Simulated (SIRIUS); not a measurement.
## AgI: 7 runs along one coordinate

System: AgI (P6₃mc, 4 atoms in the cell).
Method: Kohn-Sham DFT of a periodic cell, PBEsol, dojo-sr-pbesol-0.4.1-standard, no spin polarisation (SIRIUS 7.12.0).

The 7 runs differ only in the geometry, by an even scaling of the cell at fixed fractional positions. The structure derives from an entry of the Crystallography Open Database.

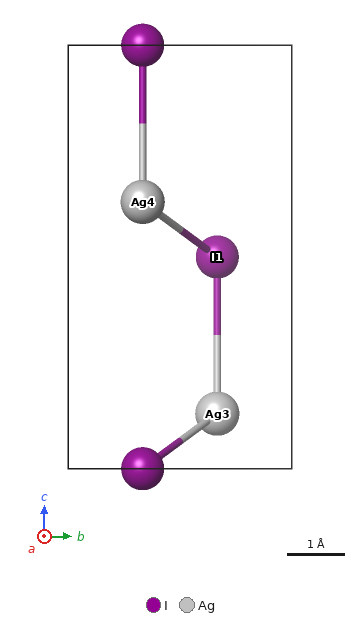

Figure 1. The structure of run 4 (ball-and-stick view of the cell of the calculation, along the a axis; atoms are numbered from 1 in the order of the input). An atom can appear more than once, as a periodic image.

## Input of run 4
```
{
  "control": {
    "processing_unit": "cpu",
    "verbosity": 2,
    "num_bands_to_print": 37,
    "print_forces": true,
    "print_stress": true
  },
  "parameters": {
    "electronic_structure_method": "pseudopotential",
    "xc_functionals": ["XC_GGA_X_PBE_SOL", "XC_GGA_C_PBE_SOL"],
    "gk_cutoff": 9.1,
    "pw_cutoff": 18.2,
    "ngridk": [7, 7, 4],
    "shiftk": [0, 0, 0],
    "smearing": "fermi_dirac",
    "smearing_width": 0.0018374661,
    "num_bands": 37,
    "num_mag_dims": 0,
    "num_dft_iter": 100,
    "energy_tol": 1e-08,
    "density_tol": 1e-06
  },
  "iterative_solver": {
    "type": "davidson",
    "min_tolerance": 1e-10
  },
  "mixer": {
    "type": "anderson",
    "beta": 0.7,
    "max_history": 8
  },
  "settings": {
    "tol_ne": 1e-10,
    "pseudo_grid_cutoff": 6.5
  },
  "unit_cell": {
    "lattice_vectors": [
      [8.673842912032, 0.0, 0.0],
      [-4.336921456016, 7.511768310311, 0.0],
      [0.0, 0.0, 14.210740457186]
    ],
    "atom_coordinate_units": "lattice",
    "atom_types": ["I", "Ag"],
    "atom_files": {
      "I": "I.json",
      "Ag": "Ag.json"
    },
    "atoms": {
      "I": [
        [0.3333333333, 0.6666666667, 0.5],
        [0.6666666667, 0.3333333333, 0.0]
      ],
      "Ag": [
        [0.3333333333, 0.6666666667, 0.13],
        [0.6666666667, 0.3333333333, 0.63]
      ]
    }
  }
}
```

Command:
```bash
upf_to_json I.upf
upf_to_json Ag.upf
OMP_NUM_THREADS=4 sirius.scf --input=sirius.json --output=out.json --task=0
```

Run 2 differs from it as follows:
```diff
-      [8.673842912032, 0.0, 0.0],
-      [-4.336921456016, 7.511768310311, 0.0],
-      [0.0, 0.0, 14.210740457186]
+      [8.556614448255, 0.0, 0.0],
+      [-4.278307224033, 7.410245482621, 0.0],
+      [0.0, 0.0, 14.018679880302]
```

## Results, with one run withheld

| run | volume per atom (Å³) | free energy per atom, from the lowest run given (meV) | pressure (GPa) | gap on the mesh (eV) |
| --- | --- | --- | --- | --- |
| 1 | 32.243 | 7.29 | 1.64 | 1.24 |
| 2 | 32.929 | ? | ? | ? |
| 3 | 33.616 | 0.00 | 0.04 | 1.24 |
| 4 | 34.302 | 1.09 | −0.62 | 1.24 |
| 5 | 34.988 | 4.83 | −1.20 | 1.24 |
| 6 | 35.674 | 10.88 | −1.70 | 1.24 |
| 7 | 36.360 | 18.96 | −2.14 | 1.24 |

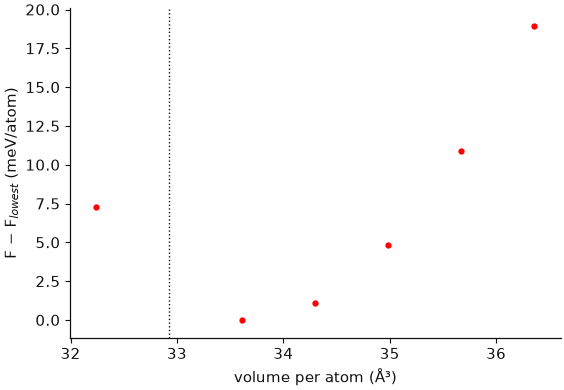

Figure 2. Free energy per atom of the runs given; the dotted line marks run 2.

What should run 2 give?

A cubic polynomial in V^(−2/3) (the Birch–Murnaghan form), fitted to the 6 runs given, misses them by under 0.01 meV per atom. With x = V^(−2/3) − 0.09439 Å⁻², it reads F = 1.8375 − 2523.4 x + 8.4671e+05 x² + 6.6256e+06 x³ (meV per atom). At run 2 it gives 1.93 meV per atom, and the run itself gives 1.92. The slope of the fit gives a pressure −dF/dV of 0.83 GPa there, and the run prints 0.79 GPa. The fit has its minimum at 33.696 Å³ per atom, where V d²F/dV² gives 34 GPa. Cell shape and fractional positions are held, so this is the stiffness under even scaling; the relaxed bulk modulus wasn't computed.

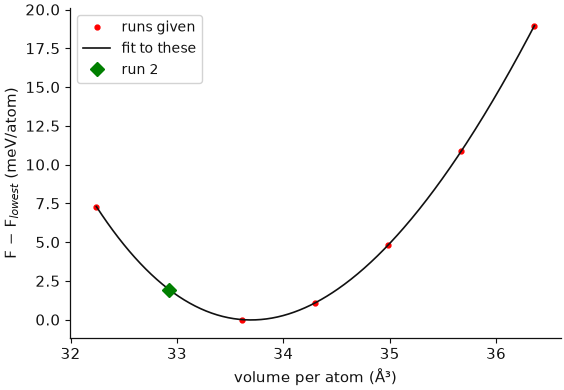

Figure 3. The fit and the withheld run.

## Some lines of the output (run 2)
```
[...]
[find] band gap (eV)                  :       1.23662641
[find] Efermi                         :       0.24590612
[find] Total energy                   :    -335.72533490 (Ha),    -671.45066980 (Ry)
[find] Free energy (E-TS)             :    -335.72533491 (Ha),    -671.45066981 (Ry)
[find] band gap (eV)                  :       1.23643409
[find] Efermi                         :       0.24591111
[find] Total energy                   :    -335.72533491 (Ha),    -671.45066981 (Ry)
[find] Free energy (E-TS)             :    -335.72533491 (Ha),    -671.45066982 (Ry)
[find] band gap (eV)                  :       1.23633638
[find] Efermi                         :       0.24591449
[find] band gap (eV)                  :       1.23636769
[find] Efermi                         :       0.24591378
[find] band gap (eV)                  :       1.23637951
[find] Efermi                         :       0.24591351
```

Cost: 7 timed runs behind this (PBEsol single point; inputs of 4 atoms) took 51 to 62 s of wall time each (median 57 s), on 4 threads of Intel Xeon 6975P-C (Granite Rapids). The hosts were shared with other jobs.
